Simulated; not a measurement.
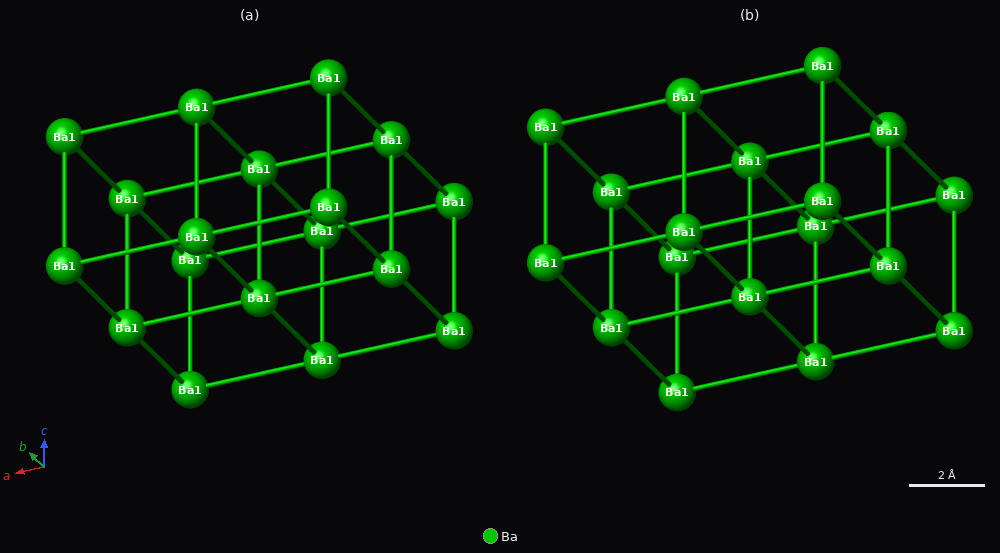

Left: a symmetric starting cell of Ba. Right: the same structure after one change, at the same scale. A ball-and-stick model of the cell of the calculation, repeated 2 × 2 × 1 with one cell outlined, seen from a free direction.

Method: DFT LDA, scalar-relativistic, plane waves, PAW. Settings: plane-wave cutoff 420 eV; k-point mesh 12 × 12 × 12; occupations gaussian; smearing width 0.1 eV; no spin polarisation.

Q: What distinguishes the right structure from the left one?

A: All lengths are scaled by +4.9 % (volume +15.3 %), the atoms keeping their fractional coordinates. No relaxation follows. The starting cell wasn't computed here and needn't be at equilibrium, so pressure and forces aren't due to the change alone.

Q: And its effect?

A: The pressure is −1.7 GPa (not all of it need come from the change, since the unchanged cell can be under pressure at this level too). All forces vanish by symmetry. Near-neighbour distances before and after: Ba–Ba 3.918 → 4.108 Å. The space group stays Pm-3m (No. 221).

Run time: the LDA single point behind this took 12 s of wall time on one thread (processor not recorded). Command: `dft run input.yaml --threads 1 --pin off --max-ram 1331MiB --backend cpu --events-out ev --progress --plain --runs-dir out`. The program was a development build.
